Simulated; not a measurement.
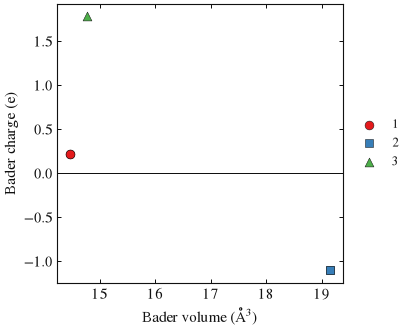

Bader charges of the atoms (positive: electrons lost), against the volumes of their basins.

The material is YSi2Rh2, space group I4/mmm (No. 139), 5 atoms in the cell, a database entry, rescaled.

DFT with r2SCAN, PAW plane waves, no spin polarisation, 11×11×11 k mesh, 500 eV cutoff, Fermi-Dirac smearing of 0.1 eV.

Question: Which number is which element?

Answer: 1 is Si; 2 is Rh; 3 is Y. The Bader charges are Y +1.78 e, Si +0.22 e and Rh −1.11 e.

The atoms aren't at rest in this cell (largest force 0.4 eV/Å), so the relaxed material can differ.

Cost: the run behind this (5 atoms in its input) took 75 s of wall time on one thread (processor not recorded). The program was a development build.
